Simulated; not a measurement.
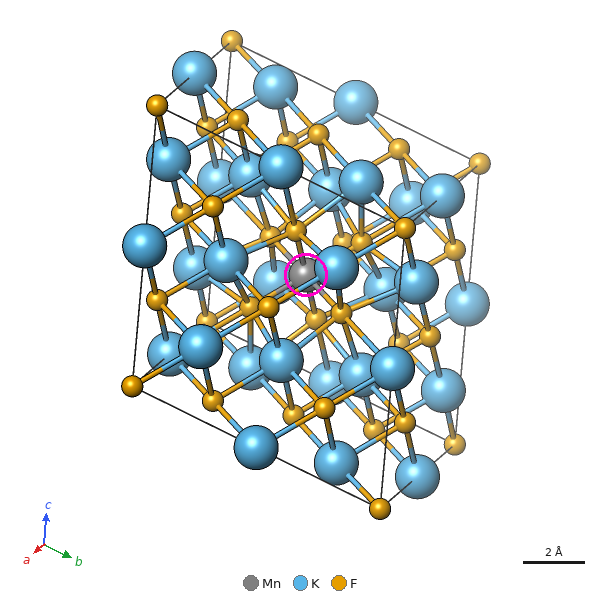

This ball-and-stick model is shown slightly off an axis. The supercell is outlined; an atom on or near a face, edge or corner is repeated at each equivalent position. The host is KF, in a cell of 32 sites, and the cell carries a charge of +1. A ring marks the defect's site.

Question: What imperfection does the supercell contain?

Answer: Manganese on a potassium site (a substitutional impurity). It is bonded to six F in an octahedral arrangement at about 2.2 Å.

Electronic-structure method: DFT PBE, scalar-relativistic, plane waves, PAW. Parameters: wavefunction cutoff 420 eV, a 2×2×2 sampling of the Brillouin zone, Gaussian smearing of 0.01 eV, collinear spins.

Question: Is a magnetic moment found?

Answer: Yes, 5.0 μB in the cell.

The atoms were relaxed in the host's cell with the program, DFT PBE, scalar-relativistic, plane waves, PAW.

Timing: the PBE relaxation behind this (32 atoms in its input) took 63 s of wall time on 4 threads of Arm Neoverse V1, with a peak memory of 2.1 GiB. The machine was shared with other jobs. The program was a development build.
